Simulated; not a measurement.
## Run report: AlAs, single-point calculation (part 2 of 2)

The same run, continued: AlAs (slab, 20 atoms in the cell); DFT PBEsol, scalar-relativistic, plane waves, PAW, no spin polarisation; cutoff 420 eV, 7×3×1 k-mesh, Gaussian smearing of 0.05 eV. The structure derives from an entry of the Crystallography Open Database. It belongs to a series of runs on one base structure; here: vacuum: 10.

Geometry of the input (Å; fractional positions):
```
4.0125  0.0000  0.0000
0.0000  9.8287  0.0000
0.0000  0.0000  20.4249
Al 0.5000  0.6667  0.2448
As 0.5000  0.4167  0.2448
Al 0.0000  0.3333  0.3015
As 0.0000  0.0833  0.3015
Al 0.5000  0.0000  0.3582
As 0.5000  0.7500  0.3582
Al 0.0000  0.6667  0.4149
As 0.0000  0.4167  0.4149
Al 0.5000  0.3333  0.4716
As 0.5000  0.0833  0.4716
Al 0.0000  0.0000  0.5284
As 0.0000  0.7500  0.5284
Al 0.5000  0.6667  0.5851
As 0.5000  0.4167  0.5851
Al 0.0000  0.3333  0.6418
As 0.0000  0.0833  0.6418
Al 0.5000  0.0000  0.6985
As 0.5000  0.7500  0.6985
Al 0.0000  0.6667  0.7552
As 0.0000  0.4167  0.7552
```

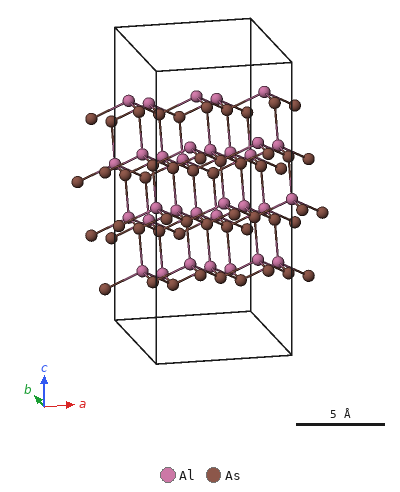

The input geometry (ball-and-stick view of the 2 × 1 repeat of the cell, with the vacuum cut short, seen slightly off an axis; bonded neighbours outside the cell are drawn too). An atom can appear more than once, as a periodic image.

## Log, continued
```
SCF iter   1: F=—  HF=-53376.226074 eV  |F-HF|=—  |Δ(HF+E_count)|=         —  Δρ=3.41e-3  dr2=1.45e0  ethr=1.77e-3  p=0.177 e·Å  D=3.97e-2 V/Å  ΔV_dip=-0.81 eV  dr2_dipole=1.23e0  V_vac-E_F(+/−)=4.29/5.10 eV  ⟨swp⟩=6.6  Hψ=3587  notcnv=0  defer=21
efield: sawtooth ramp at fractional position 0.9800 (placed from the atoms, in the widest stretch of the axis that holds none; the zero of the levels goes with the place), width 0.0400; the density the first Hamiltonian is built on has a dipole p = 0.177 e·Å; the dipole correction subtracts the counter field D = 3.97e-2 V/Å, which shifts the + side's vacuum level by -0.81 eV against the − side's; the planar-averaged density in the ramp window peaks in size at 1.1e-4 e/Å³
preconditioner: auto → LDOS  [metal: Δε(μ)=0.047 eV  Ē_g=7.642 eV  σ=0.050 eV  W_gap=0.49  n_scr=144 (ndim 8)  ℏωp=11.7 eV  f_vac=0.369  D(μ)=9.98/eV (n_scr^D=36)  β→1.0]
SCF iter   2: F=—  HF=-53376.191949 eV  |F-HF|=—  |Δ(HF+E_count)|=   3.41e-2  Δρ=4.21e-3  dr2=2.75e0  ethr=8.08e-4  p=0.292 e·Å  D=6.57e-2 V/Å  ΔV_dip=-1.34 eV  dr2_dipole=3.12e0  V_vac-E_F(+/−)=4.00/5.35 eV  ⟨swp⟩=2.6  Hψ=1063  notcnv=0  defer=118
SCF iter   3: F=—  HF=-53376.122917 eV  |F-HF|=—  |Δ(HF+E_count)|=   6.90e-2  Δρ=1.37e-3  dr2=2.31e-1  ethr=8.08e-4  p=0.227 e·Å  D=5.11e-2 V/Å  ΔV_dip=-1.04 eV  dr2_dipole=1.99e-1  V_vac-E_F(+/−)=4.13/5.17 eV  ⟨swp⟩=2.0  Hψ=792  notcnv=0  defer=118
SCF iter   4: F=—  HF=-53376.114386 eV  |F-HF|=—  |Δ(HF+E_count)|=   8.53e-3  Δρ=7.97e-4  dr2=3.72e-2  ethr=1.28e-4  p=0.248 e·Å  D=5.56e-2 V/Å  ΔV_dip=-1.14 eV  dr2_dipole=2.11e-2  V_vac-E_F(+/−)=4.09/5.22 eV  ⟨swp⟩=1.9  Hψ=969  notcnv=0  defer=107
SCF iter   5: F=—  HF=-53376.113028 eV  |F-HF|=—  |Δ(HF+E_count)|=   1.36e-3  Δρ=7.28e-4  dr2=6.69e-2  ethr=2.06e-5  p=0.251 e·Å  D=5.65e-2 V/Å  ΔV_dip=-1.15 eV  dr2_dipole=7.55e-2  V_vac-E_F(+/−)=4.08/5.23 eV  ⟨swp⟩=2.1  Hψ=896  notcnv=0  defer=104  recentre
SCF iter   6: F=—  HF=-53376.111279 eV  |F-HF|=—  |Δ(HF+E_count)|=   1.75e-3  Δρ=3.80e-4  dr2=1.71e-2  ethr=2.06e-5  p=0.247 e·Å  D=5.56e-2 V/Å  ΔV_dip=-1.13 eV  dr2_dipole=1.93e-2  V_vac-E_F(+/−)=4.08/5.22 eV  ⟨swp⟩=1.0  Hψ=776  notcnv=0  defer=104
SCF iter   7: F=—  HF=-53376.110561 eV  |F-HF|=—  |Δ(HF+E_count)|=   7.18e-4  Δρ=1.06e-4  dr2=6.50e-4  ethr=9.49e-6  p=0.243 e·Å  D=5.45e-2 V/Å  ΔV_dip=-1.11 eV  dr2_dipole=3.35e-6  V_vac-E_F(+/−)=4.09/5.21 eV  ⟨swp⟩=1.1  Hψ=777  notcnv=0  defer=104
SCF iter   8: F=—  HF=-53376.110503 eV  |F-HF|=—  |Δ(HF+E_count)|=   5.80e-5  Δρ=5.56e-5  dr2=1.80e-4  ethr=3.61e-7  p=0.242 e·Å  D=5.44e-2 V/Å  ΔV_dip=-1.11 eV  dr2_dipole=1.75e-5  V_vac-E_F(+/−)=4.09/5.20 eV  ⟨swp⟩=2.0  Hψ=1029  notcnv=0  defer=104
SCF iter   9: F=—  HF=-53376.110478 eV  |F-HF|=—  |Δ(HF+E_count)|=   2.54e-5  Δρ=2.84e-5  dr2=4.98e-5  ethr=9.99e-8  p=0.242 e·Å  D=5.44e-2 V/Å  ΔV_dip=-1.11 eV  dr2_dipole=5.90e-6  V_vac-E_F(+/−)=4.09/5.20 eV  ⟨swp⟩=1.9  Hψ=934  notcnv=0  defer=104
SCF iter  10: F=—  HF=-53376.110697 eV  |F-HF|=—  |Δ(HF+E_count)|=   2.19e-4  Δρ=1.74e-5  dr2=1.43e-5  ethr=2.77e-8  p=0.242 e·Å  D=5.43e-2 V/Å  ΔV_dip=-1.11 eV  dr2_dipole=1.18e-7  V_vac-E_F(+/−)=4.09/5.20 eV  ⟨swp⟩=2.2  Hψ=1153  notcnv=0  defer=104
SCF iter  11: F=—  HF=-53376.110696 eV  |F-HF|=—  |Δ(HF+E_count)|=   1.39e-6  Δρ=1.07e-5  dr2=4.67e-6  ethr=7.94e-9  p=0.242 e·Å  D=5.43e-2 V/Å  ΔV_dip=-1.11 eV  dr2_dipole=6.98e-7  V_vac-E_F(+/−)=4.09/5.20 eV  ⟨swp⟩=2.1  Hψ=1002  notcnv=0  defer=104
SCF iter  12: F=—  HF=-53376.110695 eV  |F-HF|=—  |Δ(HF+E_count)|=   4.69e-7  Δρ=5.38e-6  dr2=1.00e-6  ethr=2.60e-9  p=0.242 e·Å  D=5.43e-2 V/Å  ΔV_dip=-1.11 eV  dr2_dipole=3.40e-9  V_vac-E_F(+/−)=4.09/5.20 eV  ⟨swp⟩=2.1  Hψ=975  notcnv=0  defer=104
SCF iter  13: F=—  HF=-53376.110695 eV  |F-HF|=—  |Δ(HF+E_count)|=   6.22e-8  Δρ=2.62e-6  dr2=2.63e-7  ethr=5.55e-10  p=0.242 e·Å  D=5.43e-2 V/Å  ΔV_dip=-1.11 eV  dr2_dipole=5.46e-9  V_vac-E_F(+/−)=4.09/5.20 eV  ⟨swp⟩=2.0  Hψ=969  notcnv=0  defer=104
SCF iter  14: F=-53376.110695 eV  HF=-53376.110695 eV  |F-HF|=2.84e-8  |Δ(HF+E_count)|=   2.36e-8  Δρ=1.13e-6  dr2=3.57e-8  ethr=5.56e-11  p=0.242 e·Å  D=5.43e-2 V/Å  ΔV_dip=-1.11 eV  dr2_dipole=7.09e-9  V_vac-E_F(+/−)=4.09/5.20 eV  ⟨swp⟩=21.1  Hψ=6683  notcnv=0
WARN: efield: at this solve's end the planar-averaged density reaches 6.23e-5 e/Å³ inside the ramp window [0.9310, 0.0690] (bound 1e-5 e/Å³); the window's nearer edge stands 3.59 Å from this solve's nearest atom along the axis. Its work functions, free energy, forces, stress, dipole, levels and responses can be off, and this figure does not tell by how much. A short vacuum, a low `basis.ecutwfc` or `basis.ecutrho_ratio` and negative occupations (`scf.occupations.method`) can put density there. See the manual's quickstart, § The vacuum guard
SCF 1 converged in 14 iterations: F = -53376.110695 eV  dr2 = 3.57e-8
  greatest PAW one-centre occupation: 0.999 electrons in one spin orbital (limit 2), on the As atom at site 19 (counted from 0), in its partial waves of l = 2
WARN: The output density's exchange-correlation potential varies sharply where the density is thin. Do not read a vacuum level from v_tot or v_xc, or from such a field of the output density. On a cell that repeats whose density bears no net charge and no dipole along the vacuum's axis use v_es (v_loc + v_h of the components); under efield.dipole_correction with no amplitude use v_es + v_field, which holds any external_charges[].barrier, or the levels of the report's work_function block, which leave it out; under a non-zero efield.amplitude the vacuum is tilted and has no level; on a cell that repeats and bears such a dipole with no correction it is tilted too, and efield.dipole_correction with no amplitude gives each side of its ramp a level where efield: is served; in a cell that repeats whose density bears a net charge (total_charge, or a fill off its count) it is curved and has none; of a slab under crystal.periodic whose density bears no net charge use v_es, which has a level on each side, short of where the two are joined; of another it falls or rises all the way out and has none; of a slab beside external_charges read slab_vacuum_level instead, which it has where they leave it neutral. The grid or the basis barely resolves most such structure, and the values can differ between equally converged runs; as a rule a tighter scf.convergence.dr2_threshold does not remove it. Where the density itself ripples (under the LDA too) a higher basis.ecutwfc lessens it. The files hold the spikes' plane waves up to the density's cutoff. Files: v_tot_of_output_density and the like, and their columns of v_z.tsv (output.write_potential); v_xc_of_output_density and the like, and their columns of v_comp_z.tsv (output.write_potential_components). Measured: with its Gaussian average of σ = 0.25 Å subtracted twice, the exchange-correlation potential is over 0.1 eV at 6363 of the grid points where the equally averaged density (valence and model cores) is under 1e-3 e/Å³, and 1.00 eV at the most among them, at an averaged density of 9.9e-6 e/Å³. The input density's (outcome.potential() and, of a run that writes arrays, v_tot and v_xc) is over 0.1 eV, so measured, at 6249 points of its own thin density, 1.00 eV at the most. See output.write_potential in the manual, Limitations
SCF converged after 14 iterations
Free energy (F): -53376.110695 eV
Harris-Foulkes:  -53376.110695 eV  (|F-HF|=2.84e-8)
Internal energy: -53376.090299 eV  (E = F + TS)
E sigma→0 (E₀):  -53376.100497 eV
Entropy (-TS):   -0.020396 eV (-1.020 meV/atom)
Fermi energy:    1.845331 eV
Dipole field:    D = 0.054353 V/Å  (p = 0.241955 e·Å, saw-weighted, corrected)
Work function:   Φ+ = 4.0914 eV   Φ− = 5.2020 eV
Levels:          The Fermi level and band energies are counted from a zero that moves with the ramp; work functions are not
Vacuum region:   at the solve's end the planar-averaged density reaches 6.23e-5 e/Å³ inside the ramp window [0.9310, 0.0690] (bound 1e-5 e/Å³)
--- Per-component energies (eV) ---
  E_band       = -3563.492302
  E_kinetic    = 1249.605647
  E_local      = -69377.406507  (includes V_loc(G=0)·N_el)
  E_nonlocal   = -6576.845879
  E_hartree    = 34969.367606
  E_xc         = -1169.263022
  E_vxc        = -1069.008502  (∫ρ·V_xc dr)
  E_paw        = -22478.953015  (= ΣΔE_a)
  E_vpaw       = 2271.428986  (= ΣTr[D̂ρ^β])
  E_aug_tail   = 0.000054  (compensation charges beyond the density's cutoff)
  E_efield     = 0.006575  (sawtooth field / dipole correction)
  E_vefield    = 0.013151  (∫n·V_field dr)
  E_ewald      = 9997.542564
  E_core_change = 9.855677  (= ΣΔE_core)
  E_smearing   = -0.020396  (= −TS)
  E_closure    = 0.000000  (closes the sum)
  Σ components = -53376.110695   (vs F -53376.110695, Δ=0.00e0)
--- Forces (eV/Å), atoms counted from 1 ---
  atom   1  Al     0.00000000    -0.98723451     0.55149805
  atom   2  As     0.00000000     0.29833670    -0.47477421
  atom   3  Al     0.00000000     0.21960115    -0.17390123
  atom   4  As     0.00000000    -0.28164686     0.03899845
  atom   5  Al     0.00000000     0.46267440    -0.54808145
  atom   6  As     0.00000000     0.37853420     0.08833414
  atom   7  Al     0.00000000    -0.48201584    -0.24128230
  atom   8  As     0.00000000     0.06408255     0.32319586
  atom   9  Al     0.00000000     0.19614181    -0.22725777
  atom  10  As     0.00000000    -0.01332675     0.56847631
  atom  11  Al     0.00000000    -0.05142395    -0.52745129
  atom  12  As     0.00000000     0.16207878     0.32870151
  atom  13  Al     0.00000000    -0.38893048    -0.52649980
  atom  14  As     0.00000000    -0.09993452     0.00854898
  atom  15  Al     0.00000000     0.75981177     0.12737716
  atom  16  As     0.00000000     0.20289522     0.84280027
  atom  17  Al     0.00000000    -0.07811371    -0.81592721
  atom  18  As     0.00000000     0.71692263     1.06932594
  atom  19  Al     0.00000000    -1.28854919    -1.00950571
  atom  20  As     0.00000000     0.21006124     0.59709466
  max |Σ_I F_I| component: 3.30e-4 eV/Å
--- Stress (GPa, compression-positive) ---
       -0.835613       0.000000       0.000000
        0.000000      -1.071982       0.196017
        0.000000       0.196014       0.364655
  P = ⅓ Tr σ = -0.5143 GPa (-5.143 kbar)
--- Band table (eV; the first three rows and the last of 8) ---
  k-point 0: bands = ["-33.9442", "-33.9311", "-33.9277", "-33.9105", "-33.9095", "-33.7769", "-33.7719", "-33.7510", "-33.7373", "-33.7320", "-33.4512", "-33.4505", "-33.4353", "-33.4338", "-33.4293", "-33.2237", "-33.2196", "-33.2003", "-33.1975", "-33.1952", "-33.1919", "-33.1832", "-33.1819", "-33.1801", "-33.1744", "-33.1557", "-33.1554", "-33.1423", "-33.1392", "-33.1339", "-33.1113", "-33.0999", "-33.0319", "-32.9890", "-32.9668", "-32.8426", "-32.8410", "-32.8361", "-32.8301", "-32.8268", "-32.4036", "-32.3967", "-32.3545", "-32.3544", "-32.3491", "-32.3488", "-32.3404", "-32.3362", "-32.2914", "-32.2907", "-10.6588", "-10.0881", "-9.9102", "-9.5220", "-9.4371", "-9.2954", "-8.9247", "-8.4451", "-8.2301", "-8.0258", "-4.0540", "-3.9437", "-3.6058", "-3.4601", "-3.2972", "-2.9690", "-2.9145", "-2.6595", "-1.4352", "-1.3478", "-1.0792", "-1.0511", "-0.9564", "-0.5932", "-0.3899", "-0.3457", "-0.2259", "-0.1391", "0.1616", "0.2612", "0.3701", "0.4357", "0.6895", "0.8250", "1.0227", "1.0818", "1.2177", "1.5352", "1.5625", "1.7015", "1.9923", "2.2665", "2.5836", "2.9336", "3.5952", "3.8170", "3.9609", "4.1285", "4.2259", "4.4022", "4.4239", "4.6739", "4.8399", "5.2240", "5.3741", "5.5247", "5.5698", "5.7735", "5.8515", "5.8797"]
  k-point 1: bands = ["-33.9442", "-33.9311", "-33.9277", "-33.9105", "-33.9095", "-33.7769", "-33.7719", "-33.7510", "-33.7373", "-33.7320", "-33.4512", "-33.4505", "-33.4353", "-33.4338", "-33.4293", "-33.2237", "-33.2196", "-33.2003", "-33.1975", "-33.1952", "-33.1919", "-33.1832", "-33.1819", "-33.1801", "-33.1744", "-33.1557", "-33.1554", "-33.1423", "-33.1392", "-33.1339", "-33.1113", "-33.0999", "-33.0319", "-32.9890", "-32.9668", "-32.8426", "-32.8410", "-32.8361", "-32.8301", "-32.8268", "-32.4036", "-32.3967", "-32.3545", "-32.3544", "-32.3491", "-32.3488", "-32.3404", "-32.3362", "-32.2914", "-32.2907", "-10.5825", "-10.1596", "-9.9992", "-9.5735", "-9.4593", "-9.1858", "-8.8735", "-8.4482", "-8.2150", "-7.9721", "-4.2364", "-4.0453", "-3.8975", "-3.5975", "-3.3856", "-2.8963", "-2.3780", "-1.8898", "-1.7138", "-1.4836", "-1.3961", "-0.8841", "-0.7951", "-0.4877", "-0.4685", "-0.2911", "-0.2603", "-0.1715", "0.0960", "0.2396", "0.2905", "0.5130", "0.6074", "0.7783", "0.8066", "1.1359", "1.2434", "1.5786", "1.5861", "1.7495", "2.1044", "2.2301", "2.5981", "3.0822", "3.5320", "3.6348", "3.8343", "3.9561", "4.2449", "4.3024", "4.4994", "4.6978", "4.9032", "5.1000", "5.3839", "5.5252", "5.5571", "5.6612", "5.8401", "5.8408"]
  k-point 2: bands = ["-33.9441", "-33.9311", "-33.9277", "-33.9106", "-33.9093", "-33.7768", "-33.7719", "-33.7510", "-33.7372", "-33.7320", "-33.4510", "-33.4505", "-33.4352", "-33.4337", "-33.4294", "-33.2235", "-33.2196", "-33.2002", "-33.1975", "-33.1952", "-33.1920", "-33.1833", "-33.1818", "-33.1799", "-33.1745", "-33.1555", "-33.1554", "-33.1422", "-33.1392", "-33.1340", "-33.1112", "-33.1000", "-33.0319", "-32.9890", "-32.9668", "-32.8425", "-32.8411", "-32.8360", "-32.8300", "-32.8268", "-32.4035", "-32.3968", "-32.3545", "-32.3544", "-32.3492", "-32.3488", "-32.3402", "-32.3362", "-32.2915", "-32.2906", "-10.5369", "-9.9799", "-9.8158", "-9.4253", "-9.3490", "-9.2053", "-8.8568", "-8.3438", "-8.1944", "-7.9538", "-3.9868", "-3.9013", "-3.5765", "-3.4437", "-3.2818", "-2.9850", "-2.8696", "-2.6811", "-1.6711", "-1.5859", "-1.4252", "-1.3252", "-1.1861", "-0.9874", "-0.8063", "-0.6758", "-0.6219", "-0.4923", "-0.3479", "-0.1494", "-0.1212", "0.1457", "0.3064", "0.5254", "0.6571", "0.9886", "1.1299", "1.4527", "1.6476", "1.8451", "1.9931", "2.1507", "2.1917", "3.5795", "4.3491", "4.4047", "4.6394", "4.6948", "4.7451", "4.8733", "4.9905", "5.0532", "5.0639", "5.2651", "5.4128", "5.4584", "5.5363", "5.7173", "5.8206", "5.8678"]
  k-point 7: bands = ["-33.9439", "-33.9310", "-33.9280", "-33.9109", "-33.9085", "-33.7762", "-33.7722", "-33.7510", "-33.7366", "-33.7323", "-33.4508", "-33.4504", "-33.4348", "-33.4337", "-33.4296", "-33.2231", "-33.2199", "-33.1999", "-33.1975", "-33.1949", "-33.1923", "-33.1835", "-33.1812", "-33.1793", "-33.1747", "-33.1558", "-33.1549", "-33.1417", "-33.1391", "-33.1342", "-33.1105", "-33.1002", "-33.0321", "-32.9890", "-32.9667", "-32.8420", "-32.8414", "-32.8355", "-32.8297", "-32.8271", "-32.4030", "-32.3971", "-32.3545", "-32.3543", "-32.3495", "-32.3487", "-32.3391", "-32.3365", "-32.2917", "-32.2899", "-9.7545", "-9.5494", "-9.2733", "-9.1104", "-8.9500", "-8.7669", "-8.5851", "-8.0815", "-7.8178", "-7.6692", "-4.3033", "-4.1562", "-4.1106", "-3.8954", "-3.8064", "-3.6075", "-3.4237", "-3.1702", "-2.8417", "-2.4302", "-2.0781", "-1.7931", "-1.6812", "-1.4746", "-1.3920", "-1.1570", "-1.0372", "-0.9708", "-0.7251", "-0.6297", "-0.4819", "-0.3868", "-0.1713", "-0.0441", "0.1042", "0.3790", "0.6941", "0.8618", "1.4293", "1.6335", "1.8754", "1.8893", "2.0813", "2.4737", "3.5348", "3.7480", "4.0264", "4.1120", "4.4393", "4.5931", "4.6982", "4.7831", "4.9235", "5.1214", "5.3346", "5.6006", "5.7574", "5.9439", "6.0281", "6.1200"]
```

## Summary

```json
{"quantity": "outcome", "value": "converged"}
{"quantity": "electrons treated", "value": "180"}
{"quantity": "free energy", "value": "−53376.1107 eV"}
{"quantity": "vacuum level above the Fermi level, top face", "value": "4.09 eV"}
{"quantity": "vacuum level above the Fermi level, bottom face", "value": "5.20 eV"}
{"quantity": "Fermi energy", "value": "1.845 eV"}
{"quantity": "gap on the k-point mesh", "value": "0.01 eV"}
{"quantity": "vacuum level above the Fermi level (upper face)", "value": "4.09 eV"}
{"quantity": "largest force (length of the vector)", "value": "1.637 eV/Å"}
{"quantity": "hardware", "value": "2 threads of AMD EPYC (Zen 5), 32 GiB of memory available, shared host"}
{"quantity": "wall time", "value": "25 s (CPU time 49 s)"}
{"quantity": "peak memory", "value": "1.5 GiB"}
```

## Notes

The program warns: the density in the vacuum is higher than it should be, so vacuum levels may be off; the exchange-correlation potential is rough where the density is thin.
